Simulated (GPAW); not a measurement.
# Rb (Fm-3m) in GPAW: single point with PBE

Aim: the single point of Rb with PBE.

All numbers are computed with GPAW 26.7.0; they aren't measurements. Logs are shortened: lines on timing, memory, paths and dates and some standing lists are left out, and cuts for length are marked. The log counts tension as positive stress, the text compression.

## Step 1: Starting point

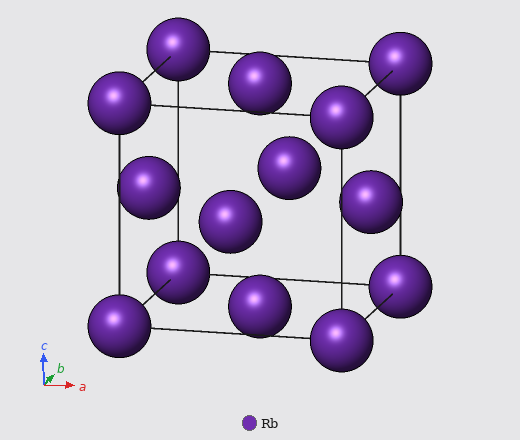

The structure, seen slightly off an axis (rubidium purple).

This isn't the form of Rb at room conditions, which is bcc.

## Step 2: Single point, PBE

Rb.cif reads:

```cif
data_Rb
_cell_length_a 5.14757427
_cell_length_b 5.14757427
_cell_length_c 5.14757427
_cell_angle_alpha 60.00000000
_cell_angle_beta 60.00000000
_cell_angle_gamma 60.00000000
_space_group_name_H-M_alt 'P1'
_space_group_name_Hall 'P 1'
_space_group_IT_number 1
loop_
_space_group_symop_operation_xyz
'x,y,z'
loop_
_atom_site_label
_atom_site_type_symbol
_atom_site_symmetry_multiplicity
_atom_site_Wyckoff_symbol
_atom_site_fract_x
_atom_site_fract_y
_atom_site_fract_z
_atom_site_occupancy
Rb1 Rb 1 a 0.0000000000 0.0000000000 0.0000000000 1
```

Potentials or basis: GPAW PAW data sets (gpaw-data 1.2.1), pw.

Command:

```console
> OMP_NUM_THREADS=1 gpaw run Rb.cif -p 'mode=PW(600),xc=PBE,kpts={size:(6,6,6),gamma:True},occupations={name:fermi-dirac,width:0.05},nbands=11,convergence={density:1e-05,energy:1e-05},maxiter=150,txt=gpaw.txt' --properties efs -w gs.gpw
```

Output:

```text
__  _  _
 | _ |_)|_||  |
 |__||  | ||/\| - 26.7.0

Input parameters:
  mode=PW(ecut=600.0),
  convergence={'density': 1e-05, 'energy': 1e-05},
  kpts=MonkhorstPack(size=[6, 6, 6], gamma=True),
  maxiter=150,
  nbands=11,
  occupations=Occupations(name='fermi-dirac', width=0.05),
  xc=XC(name='PBE')

Diagonalizing LCAO Hamiltonian
Converting LCAO to pw mode

       Rb

Atoms  # Å, Bohr magnetons
|   | symbol |        x |        y |        z |    initial magnetic moments |
|---|--------|----------|----------|----------|-----------------------------|
| 0 |     Rb | 0.000000 | 0.000000 | 0.000000 | ( 0.0000,  0.0000,  0.0000) |

Unit cell  # Å
| periodic |        x |        y |        z |  lengths |    angles |
|----------|----------|----------|----------|----------|-----------|
|      yes | 5.147574 | 0.000000 | 0.000000 | 5.147574 | 60.000000 |
|      yes | 2.573787 | 4.457930 | 0.000000 | 5.147574 | 60.000000 |
|      yes | 2.573787 | 1.485977 | 4.202977 | 5.147574 | 60.000000 |

Number of symmetries: 48
Symmetry operations  # r_c * U_cc + t_c -> r_c
|    | kind |            matrix            |
|----|------|------------------------------|
|  0 |  σ   |  1, 0, 0,  1, 0,-1,  1,-1, 0 |
|  1 |  C2  |  1, 0, 0,  1,-1, 0,  1, 0,-1 |
|  2 |  E   |  1, 0, 0,  0, 1, 0,  0, 0, 1 |
|  3 |  σ   |  1, 0, 0,  0, 0, 1,  0, 1, 0 |
|  4 |  C4  |  1, 0,-1,  1, 0, 0,  1,-1, 0 |
|  5 |  S6  |  1, 0,-1,  1,-1, 0,  1, 0, 0 |
|  6 |  σ   |  1, 0,-1,  0, 1,-1,  0, 0,-1 |
|  7 |  C3  |  1, 0,-1,  0, 0,-1,  0, 1,-1 |
|  8 |  S6  |  1,-1, 0,  1, 0, 0,  1, 0,-1 |
|  9 |  C4  |  1,-1, 0,  1, 0,-1,  1, 0, 0 |
| 10 |  C3  |  1,-1, 0,  0,-1, 1,  0,-1, 0 |
| 11 |  σ   |  1,-1, 0,  0,-1, 0,  0,-1, 1 |
| 12 |  σ   |  0, 1, 0,  1, 0, 0,  0, 0, 1 |
| 13 |  C4  |  0, 1, 0,  0, 1,-1, -1, 1, 0 |
| 14 |  C3  |  0, 1, 0,  0, 0, 1,  1, 0, 0 |
| 15 |  S6  |  0, 1, 0, -1, 1, 0,  0, 1,-1 |
| 16 |  C2  |  0, 1,-1,  1, 0,-1,  0, 0,-1 |
| 17 |  σ   |  0, 1,-1,  0, 1, 0, -1, 1, 0 |
| 18 |  S4  |  0, 1,-1,  0, 0,-1,  1, 0,-1 |
| 19 |  C4  |  0, 1,-1, -1, 1, 0,  0, 1, 0 |
| 20 |  C3  |  0, 0, 1,  1, 0, 0,  0, 1, 0 |
| 21 |  σ   |  0, 0, 1,  0, 1, 0,  1, 0, 0 |
| 22 |  S6  |  0, 0, 1,  0,-1, 1, -1, 0, 1 |
| 23 |  C4  |  0, 0, 1, -1, 0, 1,  0,-1, 1 |
| 24 |  S4  |  0, 0,-1,  1, 0,-1,  0, 1,-1 |
| 25 |  C3  |  0, 0,-1,  0, 1,-1,  1, 0,-1 |
| 26 |  C2  |  0, 0,-1,  0,-1, 0, -1, 0, 0 |
| 27 |  S6  |  0, 0,-1, -1, 0, 0,  0,-1, 0 |
| 28 |  S4  |  0,-1, 1,  1,-1, 0,  0,-1, 0 |
| 29 |  C4  |  0,-1, 1,  0, 0, 1, -1, 0, 1 |
| 30 |  C2  |  0,-1, 1,  0,-1, 0,  1,-1, 0 |
| 31 |  σ   |  0,-1, 1, -1, 0, 1,  0, 0, 1 |
| 32 |  C3  |  0,-1, 0,  1,-1, 0,  0,-1, 1 |
| 33 |  S6  |  0,-1, 0,  0, 0,-1, -1, 0, 0 |
| 34 |  S4  |  0,-1, 0,  0,-1, 1,  1,-1, 0 |
| 35 |  C2  |  0,-1, 0, -1, 0, 0,  0, 0,-1 |
| 36 |  C2  | -1, 1, 0,  0, 1, 0,  0, 1,-1 |
| 37 |  S6  | -1, 1, 0,  0, 1,-1,  0, 1, 0 |
| 38 |  S4  | -1, 1, 0, -1, 0, 1, -1, 0, 0 |
| 39 |  C3  | -1, 1, 0, -1, 0, 0, -1, 0, 1 |
| 40 |  S6  | -1, 0, 1,  0, 0, 1,  0,-1, 1 |
| 41 |  C2  | -1, 0, 1,  0,-1, 1,  0, 0, 1 |
| 42 |  C3  | -1, 0, 1, -1, 1, 0, -1, 0, 0 |
| 43 |  S4  | -1, 0, 1, -1, 0, 0, -1, 1, 0 |
| 44 |  C2  | -1, 0, 0,  0, 0,-1,  0,-1, 0 |
| 45 |  i   | -1, 0, 0,  0,-1, 0,  0, 0,-1 |
| 46 |  σ   | -1, 0, 0, -1, 1, 0, -1, 0, 1 |
| 47 |  C2  | -1, 0, 0, -1, 0, 1, -1, 1, 0 |

BZ-sampling:
  Number of BZ points: 216
  Number of IBZ points: 16

  Monkhorst-Pack size: [6, 6, 6]
  Monkhorst-Pack shift: [0.08333333333333333, 0.08333333333333333, 0.08333333333333333]

K-points  # in reciprocal-cell coordinates
|     |                                coordinates |     weight |
|-----|--------------------------------------------|------------|
|   0 | (  0.00000000,   0.00000000,   0.00000000) | 0.00462963 |
|   1 | (  0.16666667,   0.16666667,   0.00000000) | 0.02777778 |
|   2 | (  0.16666667,   0.16666667,   0.16666667) | 0.03703704 |
|   3 | (  0.33333333,   0.16666667,   0.16666667) | 0.05555556 |
|   4 | (  0.33333333,   0.33333333,  -0.33333333) | 0.05555556 |
|   5 | (  0.33333333,   0.33333333,   0.00000000) | 0.02777778 |
|   6 | (  0.33333333,   0.33333333,   0.16666667) | 0.11111111 |
|   7 | (  0.33333333,   0.33333333,   0.33333333) | 0.03703704 |
|   8 | (  0.50000000,   0.33333333,  -0.33333333) | 0.11111111 |
|   9 | (  0.50000000,   0.33333333,  -0.16666667) | 0.05555556 |
| ... |                                            |            |
|  15 | (  0.50000000,   0.50000000,   0.50000000) | 0.01851852 |

Plane wave coefficients: 3250
Cutoff: 600.0 eV

Spin-components: 1 (collinear spins)
Bands:           11
Projectors:      5
Spin-degeneracy: 2
Datatype:        complex128

Parallelization:
  kpt:    1
  domain: 1
  band:   1

Density:
  Valence electrons: 9.0
  Components: 1
  Grid points: [30 30 30]
  Charge: 0.0  # |e|

Potential:
  Grid points: [30 30 30]

species:
  Rb:
    name:    Rubidium
    Z:       37.0
    valence: 9
    core:    28
    charge:  0.0  # [|e|]
    compensation charges:
      type: gauss
      rc: 0.38  # [Å]
      lmax: 2
    cutoffs:
      filter: 2.43  # [Å]
      core: 1.99  # [Å]
    projectors
    | kind |    occ | energy [eV] | rcut [Å] |
    |------|--------|-------------|----------|
    |   4s |  2.000 |     -31.879 |    1.376 |
    |   5s |  1.000 |      -2.231 |    1.376 |
    |   4p |  6.000 |     -15.966 |    1.270 |
    |    p |        |      11.245 |    1.270 |
    |    d |        |       0.000 |    1.217 |

    Using partial waves for Rb as LCAO basis

Reference energy: -81103.352423  # eV

eigensolver:
  PPCG
  Converge bands: occupied
  niter=2

density mixing:
  MSR1-Mixer
  Pratt-step length: 0.05
  Maximum mixing coefficient: 0.75
  Old densities: 10
  SVD Regularization: 0.005
  Good broyden scale: 1.0
  Trust region scale: 1.0
  Backstep threshold: 4.0
  History deletion threshold: 6.0
  Fourier metric: weight=20.0, sigma=0.015

occupation numbers:
  Fermi-Dirac:
    width: 0.0500  # eV

poisson solver:
  ecut: 4800.0  # eV

xc functional:
  name: PBE with 2 nearest neighbor stencil

convergence criteria:
- Maximum integral of absolute [dens]ity change: 1e-05 electrons / valence electron
- Maximum [total energy] change in last 3 cyles: 1e-05 eV / valence electron
- Maximum integral of absolute [eigenst]ate change: 4e-08 eV^2 / valence electron
maximum number of iterations: 150

SCF iterations
|iter     | |      energy | eigst |  dens |
|---------|-|-------------|-------|-------|
|iter:   1| |   -1.048567 | -0.78 |       |
|iter:   2| |   -1.027484 | -2.61 | -1.28 |
|iter:   3| |   -0.898441 | -2.20 | -1.32 |
|iter:   4| |   -0.896409 | -3.33 | -1.78 |
|iter:   5| |   -0.896858 | -4.27 | -2.10 |
|iter:   6| |   -0.896860 | -6.05 | -3.32 |
|iter:   7| |   -0.896861c| -7.33 | -3.67 |
|iter:   8| |   -0.896861c| -8.22c| -5.07c|

Converged in 8 steps
Energy contributions relative to reference atoms: (reference = -81103.352423)

Energy contributions:
  Kinetic:           0.894212
  Coulomb:          -0.806786
  Zero:             -0.015625
  External:          0.000000
  Xc:               -0.964489
  Entropy:          -0.008347
  Spinorbit:         0.000000
  ----------------------------
  Free energy:      -0.901034
  Extrapolated:     -0.896861

dipole moment: (-39.435342, -22.768005, -16.099411)  # |e|*Ang

Fermi level: 0.933
Eigenvalues  # (at kpt = [0.000, 0.000, 0.000])
| band index |      eig [eV] | occ [0-2] |
|------------|---------------|-----------|
|          0 |       -27.929 |     2.000 |
|          1 |       -11.993 |     2.000 |
|          2 |       -11.993 |     2.000 |
|          3 |       -11.993 |     2.000 |
|          4 |        -0.905 |     2.000 |
|          5 |         4.532 |     0.000 |
|          6 |         4.532 |     0.000 |
|          7 |         4.532 |     0.000 |
|          8 |         5.812 |     0.000 |
|          9 |         5.812 |     0.000 |
|         10 |         6.893 |     0.000 |

No gap
No difference between direct/indirect transitions

Forces  # eV/Ang
|       x |        y |        z |
|---------|----------|----------|
| 0.00000 | -0.00000 | -0.00000 |  # Rb   0

Stress tensor  # eV/Ang^3
|         x |         y |         z |
|-----------|-----------|-----------|
|  0.000823 |  0.000000 | -0.000000 |
|  0.000000 |  0.000823 |  0.000000 |
| -0.000000 | -0.000000 |  0.000823 |

# Writing to gs.gpw (mode='')
```

Run time: 5.8 s. Hardware: 1 thread of Intel Xeon 6975P-C (Granite Rapids), shared host; peak memory 0.17 GiB.

Results:

| Quantity | Value |
| --- | --- |
| Free energy | -0.9010 eV |
| Pressure | -0.1 GPa |
| Band gap on the k mesh | none (metal or under the smearing width) |

## Step 3: The reference run

An earlier run on the cell as given: functional PBE; potentials or basis GPAW PAW data sets (gpaw-data 1.2.1); cutoff 600 eV; basis pw; k mesh 6 × 6 × 6; occupations fermi-dirac, width 0.05 eV; no spin polarisation.

* Pressure: -0.1 GPa
* Band gap on the k mesh: none (metal or under the smearing width)
